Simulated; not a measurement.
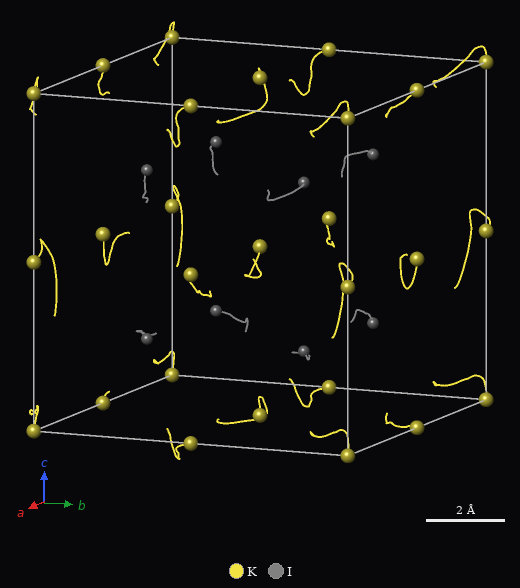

A Born-Oppenheimer molecular dynamics run of a 16-atom cell of KI (set up in Pm-3m), 219 fs long. Lines trace each atom's path, in the colour of its element; spheres stand at the starting positions. Seen slightly off an axis in the simulation cell.

All numbers below come from DFT PBE, scalar-relativistic, plane waves, PAW. Settings: plane-wave cutoff 420 eV; k-point mesh 1 × 1 × 1; Fermi-Dirac smearing 0.224 eV; volume 1.1 times that of the reference cell; Langevin thermostat and barostat (NPT); set temperature 2600 K; time step 3 fs; friction 0.005 per fs; target pressure 10 GPa.

Describe the motion.

Answer. Root-mean-square distances from the starting positions over the second half, with the common drift of all atoms taken out: I 0.73 Å, K 0.73 Å. Against the typical shortest distance between atoms in the first frame, about 3.8 Å these are large excursions, but over 219 fs one can't yet tell strong vibration from the start of diffusion. Over the second half the temperature averages 2316 K (spread ±371 K). The potential energy still changes at the end, so equilibrium isn't shown. The potential energy in the second half lies on average 520 meV per atom above the first frame. The mean pressure there is 13.4 GPa. The volume ends −30.8 % from the start.

The PBE dynamics run behind this (16 atoms in its input) took 3.3 min (wall time) on 4 threads of Arm Neoverse N1. The command was `dft run input.yaml --threads 4 --pin off --max-ram 5120MiB --backend cpu --events-out ev --progress --plain --runs-dir out`. The host was shared with other jobs. The program was a development build.
